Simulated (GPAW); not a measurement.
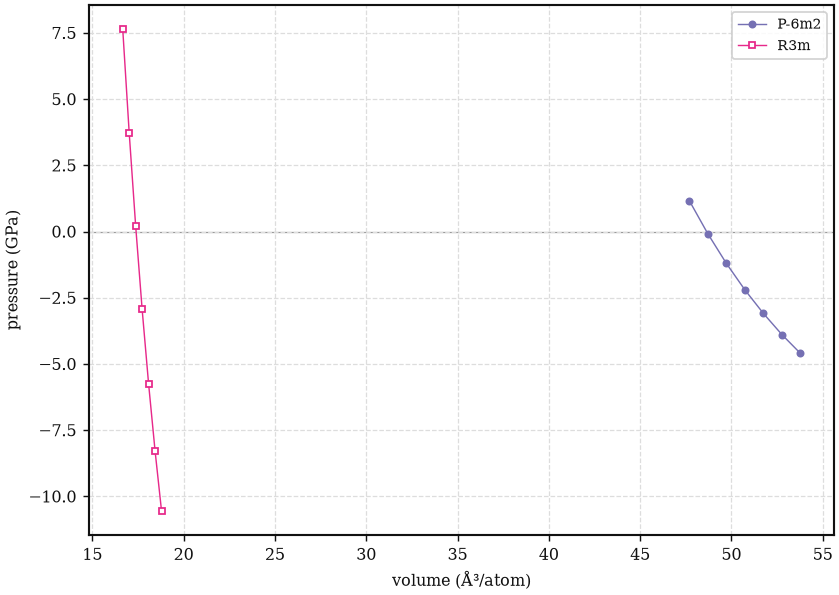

The figure shows the pressure against volume, with one curve for each structure, for MoS₂.

Method: PAW DFT in plane waves, on a grid or in atomic orbitals, no spin polarisation; energies at scaled volumes of the given cell, shape and fractions fixed, counted from the fit's minimum, third-order Birch-Murnaghan fit (GPAW 26.7.0). Level: LDA.

```
       setting                                 value
   occupations                           Fermi–Dirac
smearing width                               0.05 eV
    potentials  GPAW PAW data sets (gpaw data 1.2.1)
   wave cutoff                                600 eV
```

Settings that differ: P-6m2: k mesh 8×8×2; R3m: k mesh 7×7×7.

### Order the curves by fitted equilibrium volume, smallest first.

R3m 17.409, P-6m2 48.673 Å³/atom.

### Order the curves by fitted bulk modulus, smallest first.

P-6m2 56.9, R3m 161.6 GPa.

Limits of the calculation: the atomic fractions, and in a volume scan the shape, are frozen while scaling, which makes layered, chain and framework solids too stiff.

The computed values:

P-6m2:
```tsv
volume (Å³/atom)	pressure (GPa)
47.69	1.17
48.71	-0.08
49.72	-1.20
50.73	-2.20
51.75	-3.09
52.76	-3.89
53.78	-4.60
```

R3m:
```tsv
volume (Å³/atom)	pressure (GPa)
16.66	7.65
17.02	3.73
17.37	0.21
17.73	-2.94
18.08	-5.76
18.44	-8.29
18.79	-10.56
```

Of two timed runs behind this (LDA equation of state; inputs of 3 atoms), the shorter took 99 s of wall time and the longer 4.7 min, on 1 to 4 threads or MPI ranks of Arm Neoverse V2 or Intel Xeon 6975P-C (Granite Rapids). The hosts were shared with other jobs, which can slow a run.
